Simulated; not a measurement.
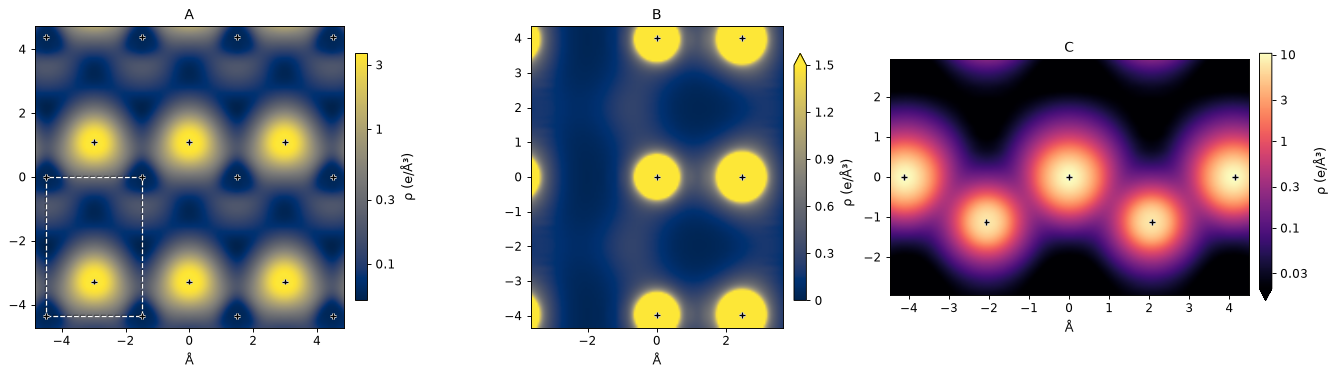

The valence electron density of 3 systems, each on a plane through atoms (crosses mark nuclei in the plane).

Computed with DFT, r2SCAN, plane waves, PAW.

System 1: AlN, the (100) plane of the conventional cell. Space group I-4m2; a cell that goes back to a database of computed crystals (as listed there, or changed since), not necessarily the ambient phase; started from the database structure prototype, which need not be the ambient phase; changed on purpose from its base cell (biaxial xy strain -3.0%); computed pressure about 15 GPa in this cell.

System 2: PbO, the (100) plane of the conventional cell. Space group P4/nmm; started from the measured structure prototype, which need not be the ambient phase; changed on purpose from its base cell (hydrostatic strain +3.8%); computed pressure about −3 GPa in this cell.

```
Pb O
1.0
     4.13126    0.00000    0.00000
     0.00000    4.13126    0.00000
     0.00000    0.00000    5.19045
Pb O
2 2
Direct
  0.00000 0.50000 0.21832
  0.50000 0.00000 0.78168
  0.00000 0.00000 0.00000
  0.50000 0.50000 0.00000
```

System 3: GaAs, the (11̄0) plane of the conventional cell. Space group P6₃mc; started from the wurtzite prototype, which need not be the ambient phase.

```
Ga As
1.0
     3.99439    0.00000    0.00000
    -1.99720    3.45925    0.00000
     0.00000    0.00000    6.58457
Ga As
2 2
Direct
  0.33333 0.66667 0.00059
  0.66667 0.33333 0.50059
  0.33333 0.66667 0.37441
  0.66667 0.33333 0.87441
```

Which map belongs to which system?

Answer. Panel A is system 1, AlN: the plane holds Al and N. Al–N (1.85 Å): the density is about 0.73 e/Å³ at the midpoint. Panel B is system 3, GaAs: the plane holds Ga and As. Ga–As (2.46 Å): ρ at the midpoint is about 0.48 e/Å³. Panel C is system 2, PbO: the plane holds Pb and O. Pb–O (2.36 Å): ρ at the midpoint is about 0.42 e/Å³.

Timing: 3 timed runs behind this (r2SCAN single point; inputs of 2 to 4 atoms) took 1.1 to 25 s of wall time each, on 2 to 4 threads of Intel Xeon 6975P-C (Granite Rapids) or Intel Xeon Platinum 8259CL (Skylake/Cascade Lake). Launch command of the longest: `dft run input.yaml --threads 2 --pin off --max-ram 2211MiB --backend cpu --events-out ev --progress --plain --runs-dir out`. The hosts were shared with other jobs. The program was a development build.
